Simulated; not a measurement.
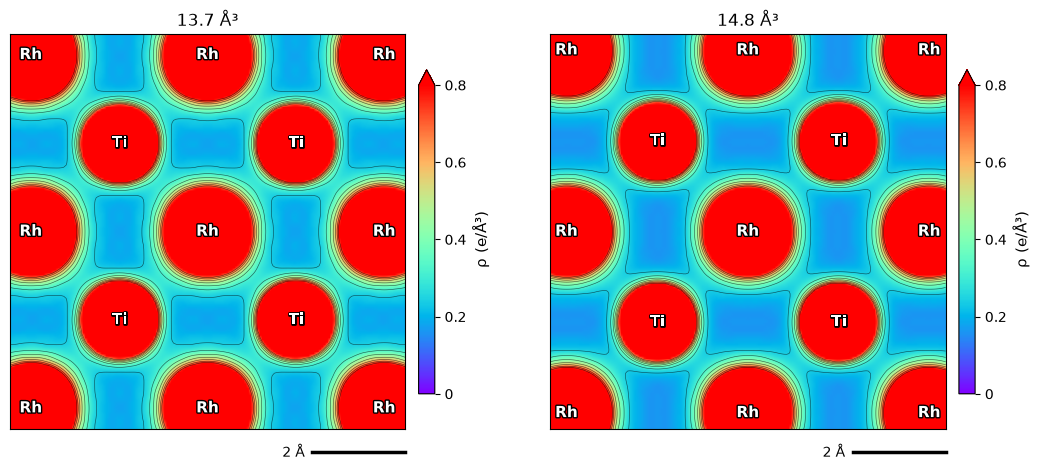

TiRh$_{3}$. The valence electron density of cells scaled evenly to different volumes (given per atom above each panel), on the (100) plane of each (indices in the axes of the cell below), at one length scale and on one colour scale.

All numbers below come from Kohn-Sham DFT of a periodic cell, PBE, built-in PAW.

Core electrons are frozen (PAW), and the valence fields are smoothed inside the atomic spheres.

The largest cell:

```
Rh Ti
1.0
     3.89696    0.00000    0.00000
     0.00000    3.89696    0.00000
     0.00000    0.00000    3.89696
Rh Ti
3 1
Direct
  0.50000 0.50000 0.00000
  0.50000 0.00000 0.50000
  0.00000 0.50000 0.50000
  0.00000 0.00000 0.00000
```

| volume (Å³/atom) | Ti–Rh contact in the plane (Å) | ρ at its midpoint (e/Å³) | pressure (GPa) | 
| --- | --- | --- | --- |
| 13.68 | 2.684 | 0.316 | 10.5 | 
| 13.96 | 2.703 | ? | ? | 
| 14.80 | 2.756 | 0.283 | −7.8 | 

Question: What values belong in the row with question marks?

Answer: Over the known rows ln ρ falls by 1.53 per Å of Ti–Rh distance (the line through the two), which gives 0.307 e/Å³ at 2.703 Å; the calculation gives 0.309 e/Å³. For the pressure, a straight line in volume between the neighbouring rows gives 5.9 GPa; the calculation gives 5.1, lower because pressure rises ever faster on compression.

Run times: 3 timed runs behind this (PBE single point; inputs of 4 atoms) needed 1.8 to 1.9 s of wall time each, on 2 threads of Arm Neoverse V1. Launch command: `dft run input.yaml --threads 2 --pin off --max-ram 5120MiB --backend cpu --events-out ev --progress --plain --runs-dir out`. The hosts were shared, and the program was a development build.
